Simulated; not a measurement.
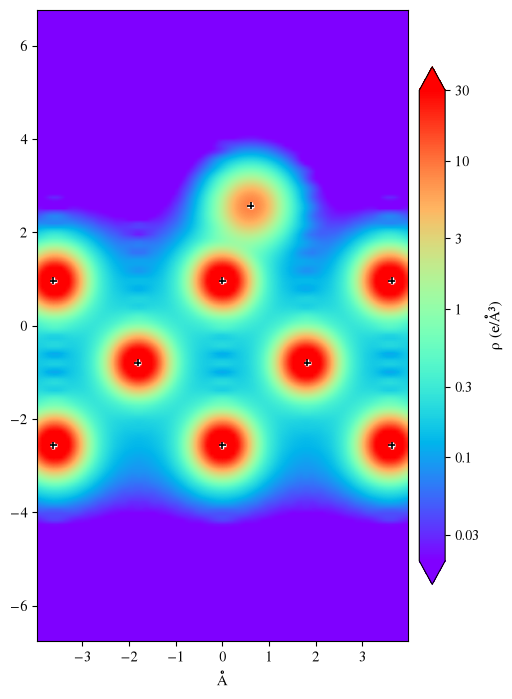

The valence charge density (pseudo) on a plane through atoms (crosses mark nuclei in the plane).

Method: DFT PBE, scalar-relativistic, plane waves, PAW.

Candidates:
A. Cu$_{12}$O (slab), a = 5.13 Å, b = 5.13 Å, c = 19.03 Å, α = 90.00°, β = 90.00°, γ = 90.00°. A point of a scan over the structure, not its minimum; not relaxed (largest force 0.9 eV/Å); computed without spin polarisation; PAW files of the earlier set (soft_1).
B. Si$_{13}$Ge$_{2}$ (cell with a defect), a = 7.78 Å, b = 7.78 Å, c = 7.78 Å, α = 60.00°, β = 60.00°, γ = 60.00°. A point of a scan over the structure, not its minimum; changed on purpose from its base cell (Si vacancy; atom 7 moved 0.833 of the way to it and +0.333 A across, host rigid); not relaxed (largest force 1.2 eV/Å); PAW files of the earlier set (soft_1).
C. C, a = 2.47 Å, b = 4.27 Å, c = 8.59 Å, α = 90.00°, β = 90.00°, γ = 90.00°. Space group Fmmm; PAW files of the earlier set (soft_1).

Which candidate gave the map?

Answer. Candidate A: Cu$_{12}$O on the (11̄0) plane of the calculation cell, a cut from vacuum to vacuum, which holds Cu and O. Cu–O (1.71 Å): ρ at the midpoint is about 1.2 e/Å³.

Wall time of the runs: PBE single point (15 atoms), 17 s on 4 threads of Arm Neoverse V1; PBE relaxation (13 atoms), 94 s on 4 threads of Arm Neoverse V1; PBE cell relaxation (2 atoms), 2.1 min on 4 threads of AMD EPYC (Zen 3). The times give a sense of scale, and aren't a controlled comparison. The machines were shared, so the times are rough. The program was a development build.
